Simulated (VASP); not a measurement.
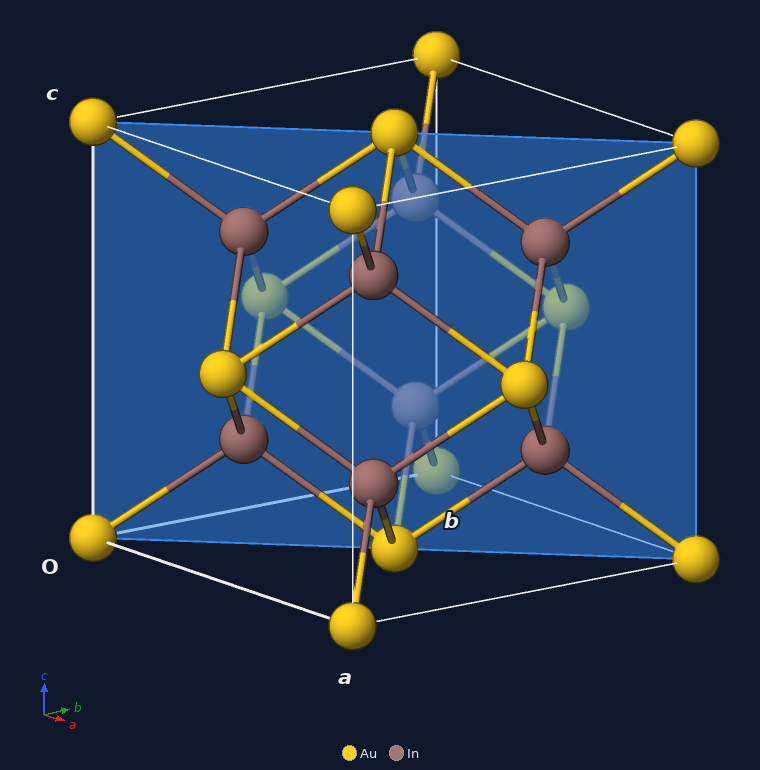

Crystal: In2Au, the end point of a relaxation with VASP Kohn-Sham DFT of a periodic cell, PBE, VASP PAW PBE potentials, gw (VASP 6.6.1). Every member of one family of equally spaced planes, hx + ky + lz = a whole number, that cuts the unit cell is shaded (one member passes through the origin O). Geometry calculated from the standardised cell; symmetry tolerance 0.002 Å.

a = 6.702 Å, b = 6.702 Å, c = 6.702 Å, α = 90.00°, β = 90.00°, γ = 90.00°.

Question: Index the planes.

Answer: (1 −1 0); the opposite sign names the same planes. The member next to the origin meets the axes a at 1, b at −1, c never.

Question: What is the spacing?

Answer: d = 4.739 Å.

Question: Which atoms of the cell lie in these planes (within 0.03 Å)?

Answer: 2 of the 4 Au, 4 of the 8 In.

Time and hardware: the PBE cell relaxation behind this (3 atoms in its input) took 10 min of wall time on one MPI rank of Intel Xeon Platinum 8259CL (Skylake/Cascade Lake). Launch command: `mpirun -np 1 vasp_std > vasp.out`. The host was shared with other jobs, which can slow a run.
